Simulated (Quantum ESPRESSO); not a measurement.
**Geometry relaxation, with input and output: Al2Pt (part 1 of 2)**

Al2Pt (3 atoms in the cell), computed with Kohn-Sham DFT of a periodic cell, PBEsol, GBRV 1.5 PBEsol, no spin polarisation (Quantum ESPRESSO 7.5).

The structure derives from an entry of the Crystallography Open Database.

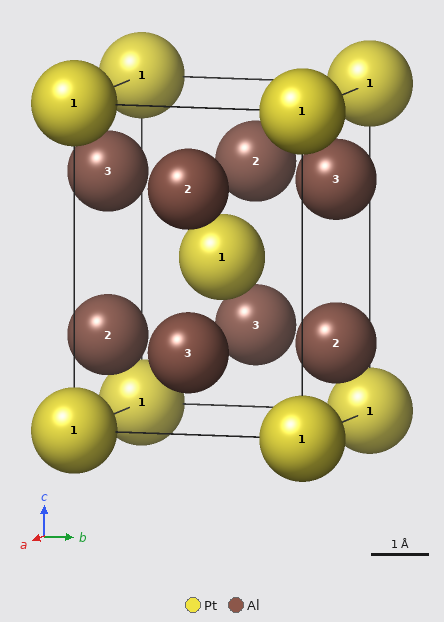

Fig. 1: The starting structure (spheres-only view of the cell 2 times as large as that of the calculation, set on its symmetry axes, seen slightly off an axis; atoms are numbered from 1 in the order of the input).

Input file
```
&CONTROL
  calculation = 'relax'
  prefix = 'pwscf'
  outdir = './tmp'
  pseudo_dir = './pseudo'
  tprnfor = .true.
  tstress = .true.
  disk_io = 'low'
  nstep = 40
  forc_conv_thr = 0.0004
  etot_conv_thr = 1d-05
/
&SYSTEM
  ibrav = 0
  nat = 3
  ntyp = 2
  ecutwfc = 45
  ecutrho = 360
  nbnd = 18
  occupations = 'smearing'
  smearing = 'fd'
  degauss = 0.00367493
/
&ELECTRONS
  conv_thr = 6d-10
  electron_maxstep = 120
  mixing_beta = 0.5
/
&IONS
  ion_dynamics = 'bfgs'
/
ATOMIC_SPECIES
Pt   195.0840 pt_pbesol_v1.4.uspp.F.UPF
Al    26.9815 al_pbesol_v1.uspp.F.UPF
CELL_PARAMETERS angstrom
   0.0000000000    2.9550000000    2.8959000000
   2.9550000000    0.0000000000    2.8959000000
   2.9550000000    2.9550000000    0.0000000000
ATOMIC_POSITIONS angstrom
Pt     0.0000000000    0.0000000000    0.0000000000
Al     4.4325000000    4.4325000000    4.3438500000
Al     1.4775000000    1.4775000000    1.4479500000
K_POINTS automatic
8 8 8 0 0 0
```

Run on 2 threads of Arm Neoverse V2, 24 GiB of memory available, shared host.

Launch command:
```bash
OMP_NUM_THREADS=1 mpirun -n 2 pw.x -nk 2 -in pw.in > pw.out
```

What the program printed
```
This program is part of the open-source Quantum ESPRESSO suite
     for quantum simulation of materials; please cite
         "P. Giannozzi et al., J. Phys.:Condens. Matter 21 395502 (2009);
         "P. Giannozzi et al., J. Phys.:Condens. Matter 29 465901 (2017);
         "P. Giannozzi et al., J. Chem. Phys. 152 154105 (2020);
          URL
     in publications or presentations arising from this work. More details at

     Message from routine setup:
     using ibrav=0 with symmetry is DISCOURAGED, use correct ibrav instead

     K-points division:     npool     =       2
     Subspace diagonalization in iterative solution of the eigenvalue problem:
     a serial algorithm will be used

     G-vector sticks info
     --------------------
     sticks:   dense  smooth     PW     G-vecs:    dense   smooth      PW
     Sum        1523     761    239                39381    13931    2381

     Using Slab Decomposition

     bravais-lattice index     =            0
     lattice parameter (alat)  =       7.8186  a.u.
     unit-cell volume          =     341.2912 (a.u.)^3
     number of atoms/cell      =            3
     number of atomic types    =            2
     number of electrons       =        22.00
     number of Kohn-Sham states=           18
     kinetic-energy cutoff     =      45.0000  Ry
     charge density cutoff     =     360.0000  Ry
     scf convergence threshold =      6.0E-10
     mixing beta               =       0.5000
     number of iterations used =            8  plain     mixing
     energy convergence thresh.=      1.0E-05
     force convergence thresh. =      4.0E-04
     Exchange-correlation= SLA  PW   PSX  PSC
                           (   1   4  10   8   0   0   0)
     nstep                     =           40

     celldm(1)=   7.818595  celldm(2)=   0.000000  celldm(3)=   0.000000
     celldm(4)=   0.000000  celldm(5)=   0.000000  celldm(6)=   0.000000

     crystal axes: (cart. coord. in units of alat)
               a(1) = (   0.000000   0.714213   0.699929 )
               a(2) = (   0.714213   0.000000   0.699929 )
               a(3) = (   0.714213   0.714213   0.000000 )

     reciprocal axes: (cart. coord. in units 2 pi/alat)
               b(1) = ( -0.700071  0.700071  0.714359 )
               b(2) = (  0.700071 -0.700071  0.714359 )
               b(3) = (  0.700071  0.700071 -0.714359 )

     PseudoPot. # 1 for Pt read from file:
     pt_pbesol_v1.4.uspp.F.UPF
     Pseudo is Ultrasoft + core correction, Zval = 16.0
     Generated by new atomic code, or converted to UPF format
     Using radial grid of  985 points,  6 beta functions with:
                l(1) =   0
                l(2) =   0
                l(3) =   1
                l(4) =   1
                l(5) =   2
                l(6) =   2
     Q(r) pseudized with  8 coefficients,  rinner =    1.300   1.300   1.300
                                                       1.300   1.300

     PseudoPot. # 2 for Al read from file:
     al_pbesol_v1.uspp.F.UPF
     Pseudo is Ultrasoft + core correction, Zval =  3.0
     Generated by new atomic code, or converted to UPF format
     Using radial grid of  893 points,  3 beta functions with:
                l(1) =   0
                l(2) =   1
                l(3) =   2
     Q(r) pseudized with  8 coefficients,  rinner =    0.900   0.900   0.900
                                                       0.900   0.900

     atomic species   valence    mass     pseudopotential
     Pt               16.00   195.08400     Pt( 1.00)
     Al                3.00    26.98150     Al( 1.00)

     16 Sym. Ops., with inversion, found

   Cartesian axes

     site n.     atom                  positions (alat units)
         1        Pt     tau(   1) = (   0.0000000   0.0000000   0.0000000  )
         2        Al     tau(   2) = (   1.0713193   1.0713193   1.0498929  )
         3        Al     tau(   3) = (   0.3571064   0.3571064   0.3499643  )

     number of k points=    59  Fermi-Dirac smearing, width (Ry)=  0.0037
                       cart. coord. in units 2pi/alat
        k(    1) = (   0.0000000   0.0000000   0.0000000), wk =   0.0039062
        k(    2) = (   0.0875089   0.0875089  -0.0892948), wk =   0.0312500
        k(    3) = (   0.1750179   0.1750179  -0.1785896), wk =   0.0312500
        k(    4) = (   0.2625268   0.2625268  -0.2678845), wk =   0.0312500
        k(    5) = (  -0.3500357  -0.3500357   0.3571793), wk =   0.0156250
        k(    6) = (   0.1750179   0.0000000   0.0000000), wk =   0.0156250
        k(    7) = (   0.2625268   0.0875089  -0.0892948), wk =   0.0625000
        k(    8) = (   0.3500357   0.1750179  -0.1785896), wk =   0.0625000
        k(    9) = (  -0.2625268  -0.4375446   0.4464741), wk =   0.0625000
        k(   10) = (  -0.1750179  -0.3500357   0.3571793), wk =   0.0625000
        k(   11) = (  -0.0875089  -0.2625268   0.2678845), wk =   0.0625000
        k(   12) = (   0.0000000  -0.1750179   0.1785896), wk =   0.0312500
        k(   13) = (   0.3500357   0.0000000   0.0000000), wk =   0.0156250
        k(   14) = (   0.4375446   0.0875089  -0.0892948), wk =   0.0625000
        k(   15) = (  -0.1750179  -0.5250536   0.5357689), wk =   0.0625000
        k(   16) = (  -0.0875089  -0.4375446   0.4464741), wk =   0.0625000
        k(   17) = (   0.0000000  -0.3500357   0.3571793), wk =   0.0312500
        k(   18) = (   0.5250536  -0.0000000  -0.0000000), wk =   0.0156250
        k(   19) = (  -0.0875089  -0.6125625   0.6250638), wk =   0.0625000
        k(   20) = (   0.0000000  -0.5250536   0.5357689), wk =   0.0312500
        k(   21) = (  -0.7000714   0.0000000   0.0000000), wk =   0.0078125
        k(   22) = (   0.0000000   0.0000000   0.1785896), wk =   0.0078125
        k(   23) = (   0.1750179   0.1750179   0.0000000), wk =   0.0156250
        k(   24) = (   0.2625268   0.2625268  -0.0892948), wk =   0.0312500
        k(   25) = (  -0.3500357  -0.3500357   0.5357689), wk =   0.0312500
        k(   26) = (  -0.2625268  -0.2625268   0.4464741), wk =   0.0312500
        k(   27) = (  -0.1750179  -0.1750179   0.3571793), wk =   0.0312500
        k(   28) = (  -0.0875089  -0.0875089   0.2678845), wk =   0.0312500
        k(   29) = (   0.3500357   0.1750179  -0.0000000), wk =   0.0312500
        k(   30) = (  -0.2625268  -0.4375446   0.6250638), wk =   0.0625000
        k(   31) = (  -0.1750179  -0.3500357   0.5357689), wk =   0.0625000
        k(   32) = (  -0.0875089  -0.2625268   0.4464741), wk =   0.0625000
        k(   33) = (   0.0000000  -0.1750179   0.3571793), wk =   0.0312500
        k(   34) = (   0.3500357  -0.0000000   0.1785896), wk =   0.0312500
        k(   35) = (  -0.1750179  -0.5250536   0.7143586), wk =   0.0312500
        k(   36) = (  -0.0875089  -0.4375446   0.6250638), wk =   0.0625000
        k(   37) = (   0.0000000  -0.3500357   0.5357689), wk =   0.0312500
        k(   38) = (  -0.2625268   0.6125625  -0.4464741), wk =   0.0625000
        k(   39) = (  -0.1750179   0.7000714  -0.5357689), wk =   0.0312500
        k(   40) = (  -0.7000714   0.1750179   0.0000000), wk =   0.0156250
        k(   41) = (  -0.1750179   0.5250536  -0.3571793), wk =   0.0312500
        k(   42) = (  -0.0875089   0.6125625  -0.4464741), wk =   0.0625000
        k(   43) = (  -0.7000714   0.0000000   0.1785896), wk =   0.0156250
        k(   44) = (  -0.0000000   0.5250536  -0.3571793), wk =   0.0312500
        k(   45) = (   0.0000000   0.0000000   0.3571793), wk =   0.0078125
        k(   46) = (  -0.3500357  -0.3500357   0.7143586), wk =   0.0156250
        k(   47) = (  -0.2625268  -0.2625268   0.6250638), wk =   0.0312500
        k(   48) = (  -0.1750179  -0.1750179   0.5357689), wk =   0.0312500
        k(   49) = (  -0.0875089  -0.0875089   0.4464741), wk =   0.0312500
        k(   50) = (  -0.1750179  -0.3500357   0.7143586), wk =   0.0312500
        k(   51) = (  -0.0875089  -0.2625268   0.6250638), wk =   0.0625000
        k(   52) = (   0.0000000  -0.1750179   0.5357689), wk =   0.0312500
        k(   53) = (  -0.7000714   0.3500357   0.0000000), wk =   0.0156250
        k(   54) = (  -0.7000714   0.0000000   0.3571793), wk =   0.0078125
        k(   55) = (   0.0000000  -0.0000000   0.5357689), wk =   0.0078125
        k(   56) = (  -0.1750179  -0.1750179   0.7143586), wk =   0.0156250
        k(   57) = (  -0.0875089  -0.0875089   0.6250638), wk =   0.0312500
        k(   58) = (  -0.7000714   0.5250536   0.0000000), wk =   0.0156250
        k(   59) = (   0.0000000   0.0000000  -0.7143586), wk =   0.0039062

     Dense  grid:    39381 G-vectors     FFT dimensions: (  48,  48,  48)

     Smooth grid:    13931 G-vectors     FFT dimensions: (  36,  36,  36)

     Initial potential from superposition of free atoms

     starting charge      21.4953, renormalised to      22.0000

     negative rho (up, down):  1.830E-01 0.000E+00
     Starting wfcs are   20 randomized atomic wfcs

     Self-consistent Calculation

     iteration #  1     ecut=    45.00 Ry     beta= 0.50
     Davidson diagonalization with overlap
     ethr =  1.00E-02,  avg # of iterations =  4.3

     negative rho (up, down):  1.672E-01 0.000E+00

     total energy              =    -222.96448686 Ry
     estimated scf accuracy    <       2.39612421 Ry

     iteration #  2     ecut=    45.00 Ry     beta= 0.50
     Davidson diagonalization with overlap
     ethr =  1.00E-02,  avg # of iterations =  2.1

     negative rho (up, down):  1.716E-01 0.000E+00

     total energy              =    -223.86634751 Ry
     estimated scf accuracy    <       1.67587266 Ry

     iteration #  3     ecut=    45.00 Ry     beta= 0.50
     Davidson diagonalization with overlap
     ethr =  7.62E-03,  avg # of iterations =  1.7

     negative rho (up, down):  1.695E-01 0.000E+00

     total energy              =    -224.04744552 Ry
     estimated scf accuracy    <       0.05180611 Ry

     iteration #  4     ecut=    45.00 Ry     beta= 0.50
     Davidson diagonalization with overlap
     ethr =  2.35E-04,  avg # of iterations =  2.5

     negative rho (up, down):  1.690E-01 0.000E+00

     total energy              =    -224.06330022 Ry
     estimated scf accuracy    <       0.04862564 Ry

     iteration #  5     ecut=    45.00 Ry     beta= 0.50
     Davidson diagonalization with overlap
     ethr =  2.21E-04,  avg # of iterations =  1.6

     negative rho (up, down):  1.696E-01 0.000E+00

     total energy              =    -224.07070070 Ry
     estimated scf accuracy    <       0.00023659 Ry

     iteration #  6     ecut=    45.00 Ry     beta= 0.50
     Davidson diagonalization with overlap
     ethr =  1.08E-06,  avg # of iterations =  4.7

     negative rho (up, down):  1.697E-01 0.000E+00

     total energy              =    -224.07078386 Ry
     estimated scf accuracy    <       0.00002744 Ry

     iteration #  7     ecut=    45.00 Ry     beta= 0.50
     Davidson diagonalization with overlap
     ethr =  1.25E-07,  avg # of iterations =  1.9

     negative rho (up, down):  1.697E-01 0.000E+00

     total energy              =    -224.07078578 Ry
     estimated scf accuracy    <       0.00000275 Ry

     iteration #  8     ecut=    45.00 Ry     beta= 0.50
     Davidson diagonalization with overlap
     ethr =  1.25E-08,  avg # of iterations =  2.0

     negative rho (up, down):  1.697E-01 0.000E+00

     total energy              =    -224.07078634 Ry
     estimated scf accuracy    <          1.8E-09 Ry

     iteration #  9     ecut=    45.00 Ry     beta= 0.50
     Davidson diagonalization with overlap
     ethr =  8.07E-12,  avg # of iterations =  4.8

     negative rho (up, down):  1.697E-01 0.000E+00

     total energy              =    -224.07078634 Ry
     estimated scf accuracy    <       0.00000001 Ry

     iteration # 10     ecut=    45.00 Ry     beta= 0.50
     Davidson diagonalization with overlap
     ethr =  8.07E-12,  avg # of iterations =  2.4

     negative rho (up, down):  1.697E-01 0.000E+00

     End of self-consistent calculation

          k = 0.0000 0.0000 0.0000 (  1767 PWs)   bands (ev):

   -41.9016 -41.9016 -41.8895   0.9145   6.1257   6.1534   6.1534   7.5003
     7.5818  14.3842  15.1158  15.1158  15.2572  16.6361  16.9379  16.9379
    17.4823  17.4823

          k = 0.0875 0.0875-0.0893 (  1757 PWs)   bands (ev):

   -41.9020 -41.9017 -41.8897   1.1332   6.0185   6.2103   6.2244   7.4796
     7.5545  12.9847  14.5812  14.6590  14.7061  17.1112  17.1767  17.3596
    17.5375  17.6101

          k = 0.1750 0.1750-0.1786 (  1749 PWs)   bands (ev):

   -41.9028 -41.9020 -41.8902   1.7629   5.7254   6.3684   6.3687   7.4963
     7.5453  10.4195  13.5711  13.6695  15.1320  16.6570  16.7808  17.0763
    18.6604  18.7886

          k = 0.2625 0.2625-0.2679 (  1740 PWs)   bands (ev):

   -41.9037 -41.9022 -41.8907   2.6740   5.3746   6.4466   6.4714   7.6554
     7.6596   8.3902  12.6504  12.7779  15.1631  16.5276  16.5745  16.9061
    20.1094  20.4104

          k =-0.3500-0.3500 0.3572 (  1736 PWs)   bands (ev):

   -41.9040 -41.9023 -41.8908   3.2827   5.1077   6.4559   6.4909   7.5318
     7.7686   7.7770  12.2641  12.4056  15.0787  16.4938  16.5159  16.9325
    20.9679  21.1366

          k = 0.1750 0.0000 0.0000 (  1750 PWs)   bands (ev):

   -41.9021 -41.9018 -41.8897   1.2042   5.9842   6.2337   6.2690   7.3655
     7.6318  13.5823  13.7742  13.8473  14.4433  16.1626  17.4637  17.7450
    18.2247  18.4674

          k = 0.2625 0.0875-0.0893 (  1752 PWs)   bands (ev):

   -41.9028 -41.9020 -41.8900   1.6998   5.7611   6.3806   6.4146   7.2586
     7.6862  11.1794  12.7765  13.3366  14.9526  16.0849  17.4874  17.7357
    18.2658  19.6634

          k = 0.3500 0.1750-0.1786 (  1737 PWs)   bands (ev):

   -41.9036 -41.9023 -41.8905   2.5436   5.4715   6.4521   6.5387   7.3943
     7.7684   8.9212  12.1027  12.3863  14.9295  17.2547  17.4291  17.5437
    17.9021  21.0091

          k =-0.2625-0.4375 0.4465 (  1734 PWs)   bands (ev):

   -41.9040 -41.9025 -41.8909   3.3960   5.1652   6.4114   6.5934   7.5204
     7.7607   7.7826  11.5434  11.9671  14.8815  16.9058  17.3521  17.6849
    19.5606  21.2714

          k =-0.1750-0.3500 0.3572 (  1746 PWs)   bands (ev):

   -41.9038 -41.9025 -41.8909   3.1734   5.2445   6.3991   6.6043   7.5592
     7.6687   8.0809  11.2683  12.5304  15.0426  16.7127  17.0556  17.9489
    19.8689  20.1105

          k =-0.0875-0.2625 0.2679 (  1739 PWs)   bands (ev):

   -41.9030 -41.9023 -41.8906   2.2431   5.5514   6.3945   6.5234   7.3688
     7.7167   9.6277  11.6403  13.6342  15.4915  16.4091  16.7787  18.2411
    18.3648  18.6831
```

Run time: the PBEsol relaxation behind this (3 atoms in its input) needed 18 s of wall time on 2 MPI ranks of Arm Neoverse V2. The machine was shared with other jobs, which can slow a run.
